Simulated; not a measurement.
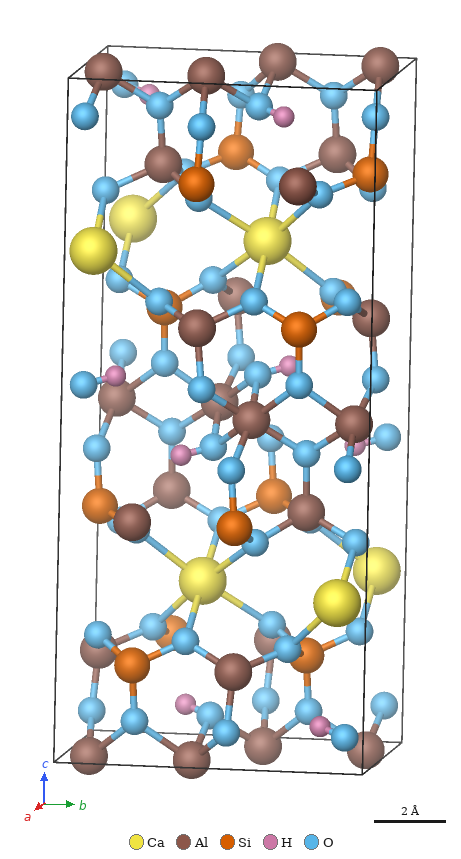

An orthographic ball-and-stick view of the structure, slightly off an axis. Atoms at the boundary of the conventional unit cell (the box) are drawn once for each face, edge or corner they touch.

Lattice parameters: a = 5.15 Å, b = 8.93 Å, c = 19.41 Å, α = 90.00°, β = 95.61°, γ = 90.00°.

The composition is CaAl₄Si₂H₂O₁₂.

Question: Which of the Bravais lattices applies?

Answer: Base-centred monoclinic.

Question: To which atoms is each Ca bonded?

Answer: Six O in an octahedral arrangement at about 2.4 to 2.5 Å.

Question: How many neighbours does H have, and of what kind?

Answer: One O at about 1.0 Å.

Question: Describe the connectivity.

Answer: With all bonds counted the structure is a three-dimensional framework. Leaving out the bonds to Ca, what remains is Al2SiHO6 layers parallel to (001).

The cell started as a structure listed in the Materials Project. Earlier steps of the study may have refined or changed the cell and positions. The program was used for an electronic-structure calculation on it.

Timing: the run behind this (42 atoms in its input) took 84 s of wall time on one thread of Intel Xeon Platinum 8259CL (Skylake/Cascade Lake). The command was `dft run input.yaml --threads 1 --pin off --max-ram 2560MiB --backend cpu --events-out ev --progress --plain --runs-dir out`. The host was shared with other jobs. The program was a development build.
